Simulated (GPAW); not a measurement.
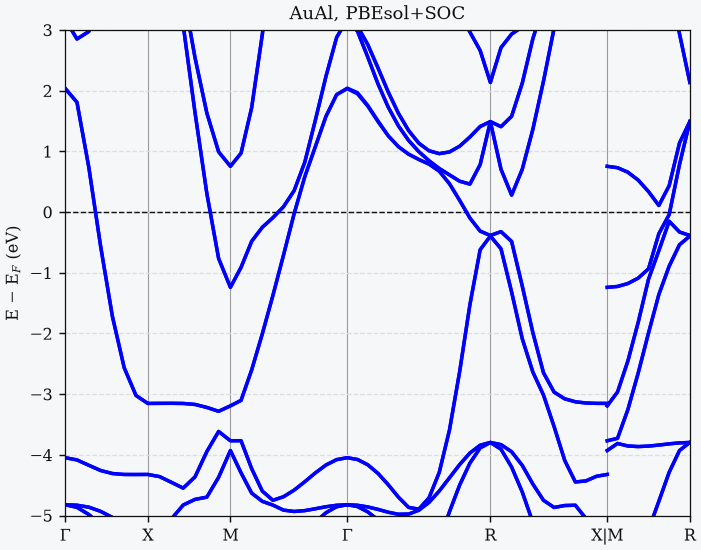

Band structure of CsCl-type AuAl, space group Pm-3m, 2 atoms in the cell (cubic a = 3.224 Å). GPAW 26.7.0; PBEsol, PAW data sets generated in the run's folder for this functional, spin-orbit coupling, no magnetisation, 8×8×8 k mesh, 600 eV cutoff, Fermi-Dirac smearing of 0.05 eV. Energies are counted from the Fermi level.

A metal: bands cross the Fermi level along this path. At R the nearest levels lie 0.38 eV below and 1.49 eV above the Fermi level.

Spin-orbit coupling was added after a scalar SCF, so levels and gaps hold it while energy, forces, pressure and moments don't. This program's spin-orbit splittings come out too wide for heavy elements. The cell is at −5 GPa in this functional. The cell comes from a database of computed structures, and whether it is the stable form of this composition wasn't checked. Bands are joined in order of energy, so crossings between the computed points show as kinks or gaps.

The PBEsol band structure behind this (2 atoms in its input) took 47 s on one thread of Arm Neoverse N1. The host was shared, so the time is rough.
